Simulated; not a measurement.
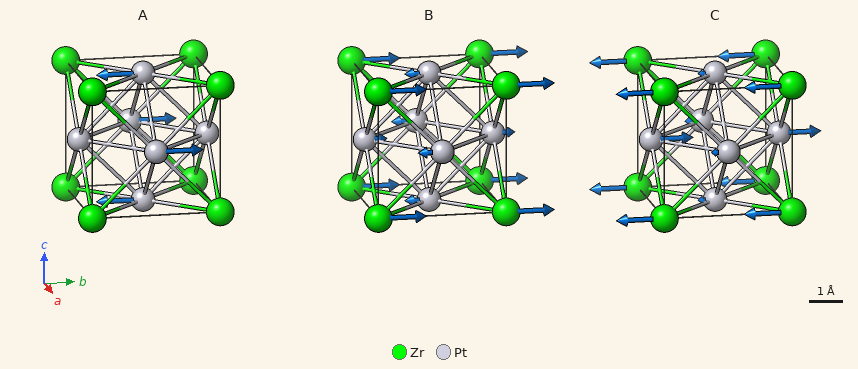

Modes of a crystal of ZrPt₃, space group Pm-3m (No. 221), at the zone centre (one member of each degenerate set). Displacements are drawn as blue arrows; their common scale and sign are arbitrary. A ball-and-stick model of the cell of the calculation, seen slightly off an axis.

Theory: DFT PBEsol, scalar-relativistic, plane waves, PAW.

The frequencies depend somewhat on the k-mesh and the smearing.

### Which are infrared-active and which Raman-active?

A is T₂u, silent by symmetry (neither infrared- nor Raman-active) (117 cm⁻¹). B is T₁u, infrared-active by symmetry (177 cm⁻¹). C is T₁u, infrared-active by symmetry (141 cm⁻¹). The crystal has a centre of inversion, so no mode is both. In a metal the free carriers screen the infrared response.

A run of the PBEsol phonon calculation behind this took 3.6 min of wall time on one thread of Arm Neoverse V2, with a peak memory of 1.8 GiB. The host was shared, and the program was a development build.
